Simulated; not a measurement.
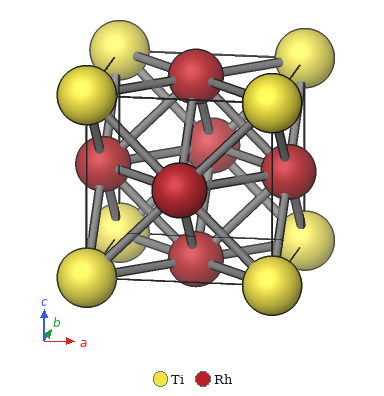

Ball-and-stick drawing of the structure, looking slightly off an axis. Atoms at the boundary of the conventional unit cell (the box) are drawn once for each face, edge or corner they touch.

Lattice parameters: a = 3.94 Å, b = 3.94 Å, c = 3.94 Å, α = 90.00°, β = 90.00°, γ = 90.00°.

Bonding distances used: Rh–Rh up to 3.12 Å, Rh–Ti up to 3.12 Å (cut-off distances).

Which compound is drawn?

Answer. TiRh$_{3}$. The cell holds 1 Ti, 3 Rh, counting shared atoms by their share.

Determine the space group.

Answer. Pm-3m (No. 221), with Ti on 1a and Rh on 3c.

Which prototype does it follow?

Answer. Cu₃Au (L1₂) type.

Does the bonding give isolated units, chains, sheets or a framework?

Answer. The bonds build a three-dimensional framework.

The model was built from a structure based on an entry of the Crystallography Open Database. The cell was then strained or its atoms displaced on purpose. It was the input of a calculation with the program.

At this level of theory the run's own cell isn't at rest (stretched, at -19 GPa), so its distances can differ from those at equilibrium, the more so the softer the solid.

Cost: the r2SCAN single point behind this (4 atoms in its input) took 34 s of wall time on one thread of Arm Neoverse V1, with a peak memory of 0.56 GiB. The command was `dft run input.yaml --threads 1 --pin off --max-ram 2560MiB --backend cpu --events-out ev --progress --plain --runs-dir out`. The host was shared with other jobs. The program was a development build.
